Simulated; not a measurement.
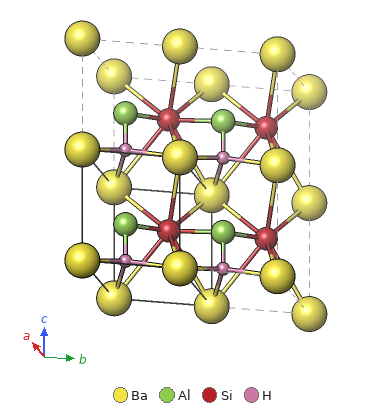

Crystal structure, ball-and-stick style, seen from a general direction. Solid lines give the conventional unit cell, repeated here 1×2×2 times.

BaAlSiH, space group P3m1 (No. 156), a = 4.32 Å, b = 4.32 Å, c = 5.25 Å, α = 90.00°, β = 90.00°, γ = 120.00°.

Run with an electronic-structure code, DFT, PBE, plane waves, PAW and these settings: wavefunction cutoff 420 eV, a 6×6×4 sampling of the Brillouin zone, no spin polarisation.

What is the electronic character?

A semiconductor at this level, with a gap of 0.82 eV, indirect; the smallest direct gap is 1.28 eV.

What value of the electronic dielectric constant results?

ε∞ averages 14.0.

The structure comes from a structure listed in the Materials Project. Earlier steps of the study may have refined or changed the cell and positions. The program was used for an electronic-structure calculation on it.

Time and hardware: the run behind this (4 atoms in its input) took 59 s on 2 threads of Arm Neoverse V1, with a peak memory of 0.93 GiB. The host was shared with other jobs. The program was a development build.
